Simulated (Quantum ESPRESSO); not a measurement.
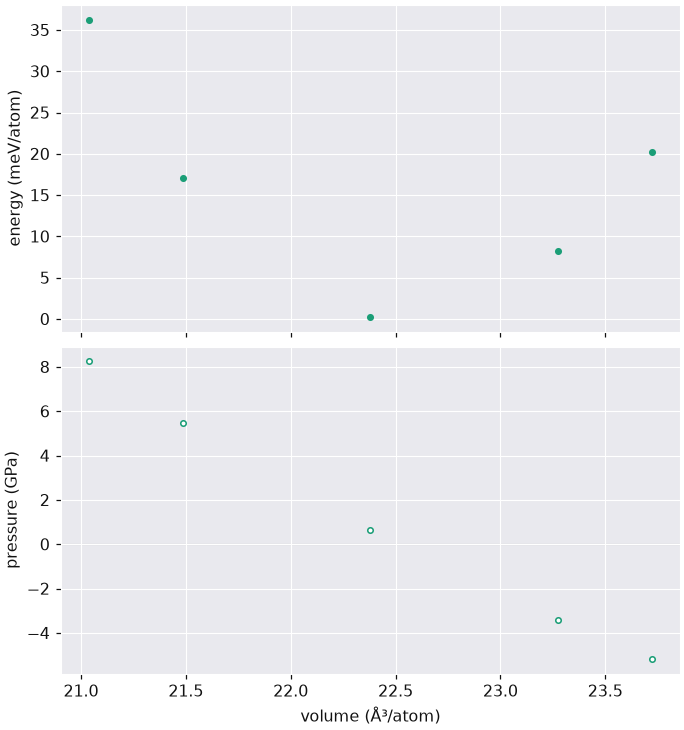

Plotted: energy and pressure against volume for Hf, space group P6_3/mmc (No. 194).

Cell as given: a = 3.197 Å, b = 3.197 Å, c = 5.058 Å, α = 90.00°, β = 90.00°, γ = 120.00°; 2 atoms.

Method: plane-wave DFT, no spin polarisation; energies at scaled volumes of the given cell, shape and fractions fixed, counted from the fit's minimum, third-order Birch-Murnaghan fit (Quantum ESPRESSO 7.5). Level: PBE.

```tsv
setting	value
k mesh	10×10×5
occupations	Fermi–Dirac
smearing width	0.05 eV
potentials	PseudoDojo 0.4.1 SR PBE standard
wave cutoff	789.1 eV
density cutoff	3157 eV
```

The points at volume 21.93 Å³/atom and 22.83 Å³/atom are left out of the plot. What values does the calculation give there?

```json
{"volume (Å³/atom)": "21.93", "energy (meV/atom)": "5.29", "pressure (GPa)": "2.96"}
{"volume (Å³/atom)": "22.83", "energy (meV/atom)": "1.44", "pressure (GPa)": "-1.48"}
```

Limits of the calculation: the atomic fractions, and in a volume scan the shape, are frozen while scaling, which makes layered, chain and framework solids too stiff.

Timing: the PBE equation of state behind this (2 atoms in its input) took 3.1 min on one thread of Arm Neoverse V1. Launch command: `OMP_NUM_THREADS=1 pw.x -in pw.in > pw.out`. The host was shared with other jobs, which can slow a run.
